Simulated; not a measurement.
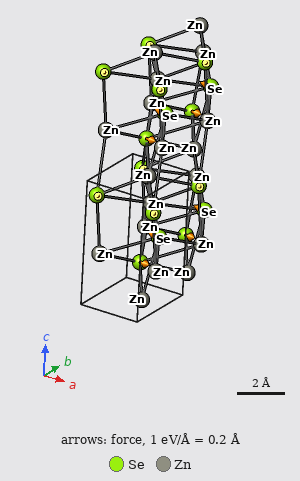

Starting geometry of a crystal of ZnSe (set up in C2) (coarse preliminary run) with the computed forces as orange arrows. A ball-and-stick model of the cell of the calculation, repeated 1 × 2 × 2 with one cell outlined, seen slightly off an axis.

Case: 3 Zn put on empty site 1 of 1 host cells, relaxed.

Computed with DFT PBE+D3(BJ), scalar-relativistic, plane waves, PAW. (plane-wave cutoff 420 eV; k-point mesh 6 × 6 × 4; occupations gaussian; smearing width 0.1 eV; no spin polarisation; cell and atoms relaxed; force threshold 0.0325 eV/Å; at most 70 steps)

What follows when this structure is relaxed?

Answer. It isn't relaxed: the largest force vector, on a Se atom, is 3.48 eV/Å. The final displacements have little in common with the starting forces (cosine between the two patterns 0.21). Over 27 accepted moves (31 points after the start) the energy falls by 1211 meV per atom. The largest force component goes from 3.5 to 0.0014 eV/Å. Pressure: 38.74 GPa at the start and 0.00 GPa at the end. The line search rejected the trial step at point 17 of the run, counted from 0. At 3 points the geometry stayed and the basis and grid were re-selected for the new cell (energy shift of 108 meV per atom at most each time). A Zn atom moves most relative to the cell: 0.88 Å along −a. By element the largest moves are Zn 0.88 Å, Se 0.86 Å. The volume changes by +44.5 %, with a 4.073 → 3.955 Å (−2.9 %), b 4.394 → 3.955 Å (−10.0 %), c 5.384 → 9.030 Å (+67.7 %), α 83.4° → 90.0°, γ 117.6° → 120.0°. Among the contacts that change: Se–Zn 2.707 → 4.515 Å, Se–Zn 2.753 → 4.515 Å, Se–Zn 2.808 → 4.515 Å, Se–Se 2.869 → 4.560 Å. Near contacts open: Se–Zn (2.45 → 3.74 Å), Se–Zn (2.56 → 3.74 Å), Se–Zn (2.71 → 4.51 Å), Se–Zn (2.75 → 4.51 Å). Among the angles between lasting bonds that change: Zn–Se–Zn 61.2° → 133.1°, Se–Zn–Se 69.0° → 133.1°, Se–Zn–Se 73.1° → 133.1°. The space group (tolerance 0.01 Å) goes from C2 (No. 5) to P6_422 (No. 181).

The PBE+D3(BJ) cell relaxation behind this (6 atoms in its input) took 3.4 min of wall time on 2 threads of Intel Xeon 6975P-C (Granite Rapids), with a peak memory of 0.68 GiB. Command: `dft run input.yaml --threads 2 --pin off --max-ram 5120MiB --backend cpu --events-out ev --progress --plain --runs-dir out`. The machine was shared, and the program was a development build.
